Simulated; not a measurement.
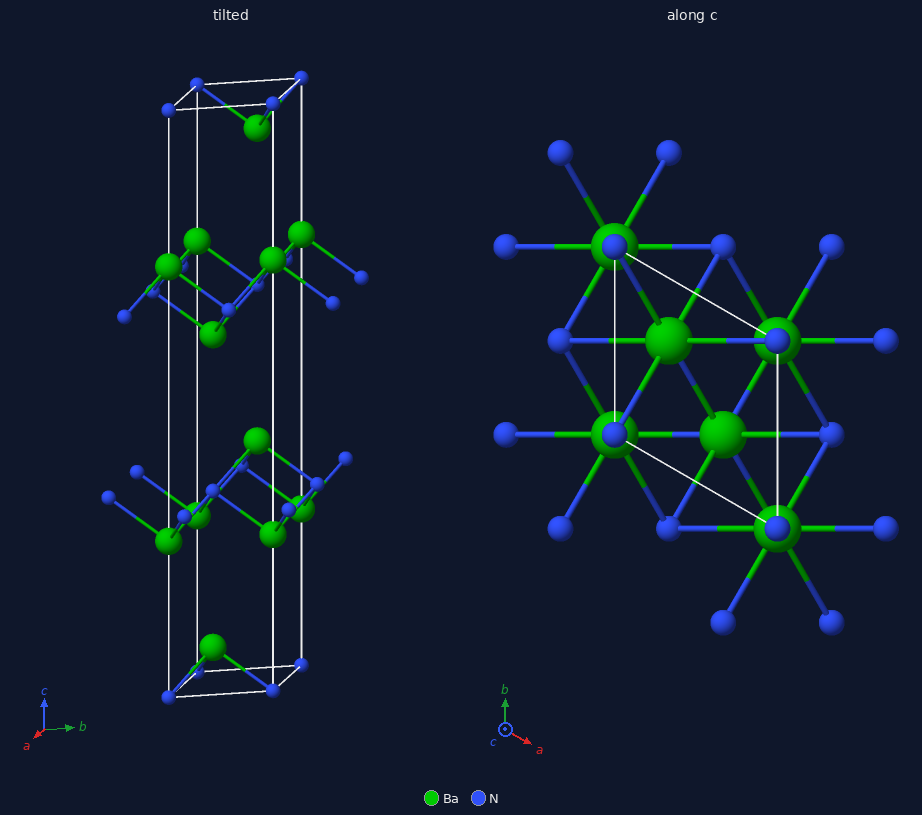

View slightly off an axis and along the c axis, drawn as a ball-and-stick model. One conventional unit cell is framed, with atoms on its boundary repeated. Some neighbours outside the box are added.

The cell is given by a = 3.964 Å, b = 3.964 Å, c = 22.272 Å, α = 90.00°, β = 90.00°, γ = 120.00°.

The composition is Ba$_{2}$N.

Which Bravais lattice does it have?

Answer. Rhombohedral (trigonal R) lattice; the crystal system is trigonal.

Determine the space group.

Answer. R-3m (No. 166), with Ba on 6c and N on 3a.

What lies around Ba?

Answer. Each Ba has three N in a trigonal pyramidal arrangement at about 2.7 Å.

The structure comes from a structure based on an entry of the Crystallography Open Database. Earlier steps of the study may have refined or changed the cell and positions. It went into a calculation with the program.

Cost: a run of the PBE+D3(BJ) single point behind this (3 atoms in its input) needed 14 s of wall time on one thread of Intel Xeon 6975P-C (Granite Rapids), with a peak memory of 0.63 GiB. The host was shared with other jobs. The program was a development build.
